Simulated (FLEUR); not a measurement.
System: CuO, space group P4/mmm, 6 atoms in the cell.

```cif
data_structure
_symmetry_space_group_name_H-M 'P 1'
_symmetry_Int_Tables_number 1
_cell_length_a 4.1609
_cell_length_b 4.1609
_cell_length_c 3.8876
_cell_angle_alpha 90.000
_cell_angle_beta 90.000
_cell_angle_gamma 90.000
_cell_volume 67.31
loop_
_atom_site_label
_atom_site_type_symbol
_atom_site_fract_x
_atom_site_fract_y
_atom_site_fract_z
_atom_site_occupancy
Cu1 Cu 0.50000 0.00000 0.50000 1
Cu2 Cu 0.00000 0.50000 0.50000 1
Cu3 Cu 0.00000 0.00000 0.00000 1
O1 O 0.00000 0.00000 0.50000 1
O2 O 0.50000 0.00000 0.00000 1
O3 O 0.00000 0.50000 0.00000 1
```

Computed with FLEUR MaX-R8.1 (later development tree): r2SCAN, all-electron, no spin polarisation, no spin-orbit coupling, 7×7×7 k mesh, Fermi-Dirac smearing of 0.05 eV.

What does the calculation give for the electronic structure? The path is Γ–X–M–Γ–Z–R–A–Z|X–R|M–A.

A metal: bands cross the Fermi level along this path. Bands cross the Fermi level on X–M, M–Γ, Γ–Z, Z–R, R–A, A–Z, X–R and M–A, and not on Γ–X. At Γ the nearest levels lie 1.35 eV below and 1.62 eV above the Fermi level.

The meta-GGA is that of a development version, with a GGA for the radial functions and cores and without core tails. An odd number of electrons without spin polarisation forces a metal; a magnetic or distorted state may lie lower. The run has no spin polarisation, though such a crystal can be magnetic. Semilocal functionals often make such compounds metallic where correlation or magnetic order opens a gap, which also shifts bond lengths. The usual form of CuO is monoclinic. Bands are joined in order of energy, so crossings between the computed points show as kinks or gaps.

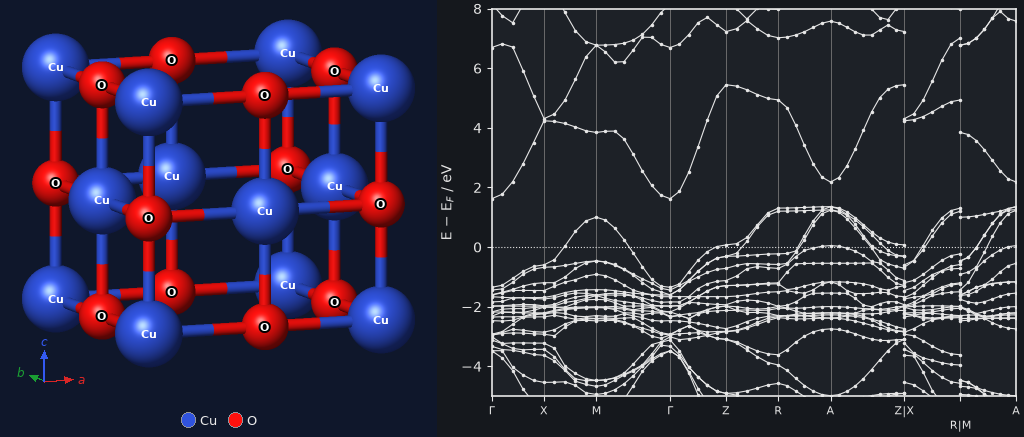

Band structure, beside the structure. Energies are counted from the Fermi level.

Time and hardware: a run of the r2SCAN band structure behind this (6 atoms in its input) took 11 min on one thread of Intel Xeon at 2.7 GHz. Launch command: `inpgen -f crystal.txt -profile fastHighL; fleur_MPI; fleur_MPI (bands)`. The host was shared with other jobs.
